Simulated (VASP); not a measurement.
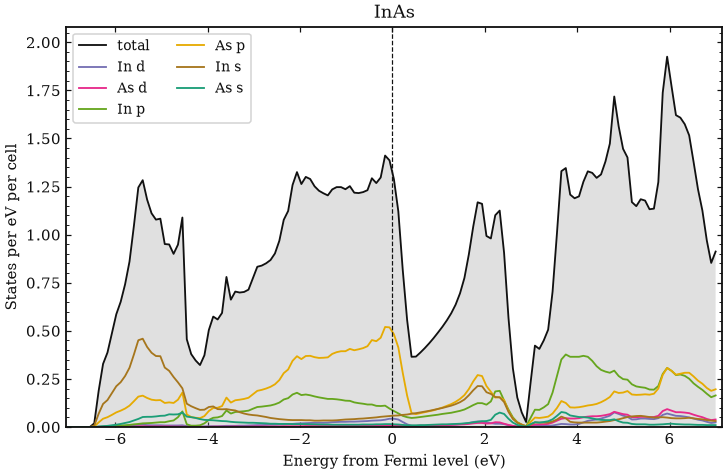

Density of states. Energies are counted from the Fermi level. The partial curves are projected inside the PAW spheres; the rest of the total lies in parts that aren't drawn and between the spheres.

This input was run:

POSCAR:
```
InAs
1.0
    0.0000000000      2.8773040000      2.8773040000
    2.8773040000      0.0000000000      2.8773040000
    2.8773040000      2.8773040000      0.0000000000
In As
1 1
Direct
    0.5000000000      0.5000000000      0.5000000000
    0.0000000000      0.0000000000      0.0000000000
```

INCAR.step1:
```
SYSTEM = InAs
  PREC = Accurate
  ENCUT = 520
  EDIFF = 1E-7
  ISMEAR = 0
  SIGMA = 0.02
  LREAL = .False.
  LASPH = .True.
  NELM = 80
  ALGO = Normal
  ISIF = 2
  LWAVE = .False.
  LCHARG = .True.
  GGA = CA
  NBANDS = 16
```

KPOINTS.step1:
```
regular mesh
0
Gamma
  8 8 8
  0 0 0
```

INCAR.step2:
```
SYSTEM = InAs
  PREC = Accurate
  ENCUT = 520
  EDIFF = 1E-7
  ISMEAR = -5
  SIGMA = 0.02
  LREAL = .False.
  LASPH = .True.
  NELM = 80
  ALGO = Normal
  ISIF = 2
  LWAVE = .False.
  LCHARG = .False.
  GGA = CA
  LORBIT = 10
  NBANDS = 16
  NEDOS = 1001
  ICHARG = 11
```

KPOINTS.step2:
```
regular mesh
0
Gamma
  12 12 12
  0 0 0
```

System: rocksalt InAs, space group Fm-3m (No. 225), 2 atoms in the primitive cell.

VASP 6.6.1; LDA, VASP PAW LDA potentials, release 64 (In_d, As), no spin polarisation, no spin-orbit coupling, 8×8×8 k mesh in the self-consistent step, 520 eV cutoff, Gaussian smearing of 0.02 eV.

### Metal or insulator, and how many states lie at the Fermi level?

It is a metal. The density of states is about 1.3 per eV and cell at the Fermi level (mean within 0.1 eV) and changes fast nearby: within 0.3 eV it runs from 0.61 to 1.4 per eV and cell.

### What carries the states at the Fermi level?

By projected weight, the states within 0.3 eV of the Fermi level are As p (69 %) and In p (14 %).

The density of states was taken on a 12×12×12 mesh with the tetrahedron method. Spin-orbit coupling is left out, which matters for In and As. The usual form of InAs is zincblende.

Run time: the VASP run behind this (2 atoms in its input) took 75 s on one MPI rank of Intel Xeon Platinum 8488C (Sapphire Rapids). The command was `mpirun -np 1 vasp_std > vasp.out`. The host was shared with other jobs, which can slow a run.
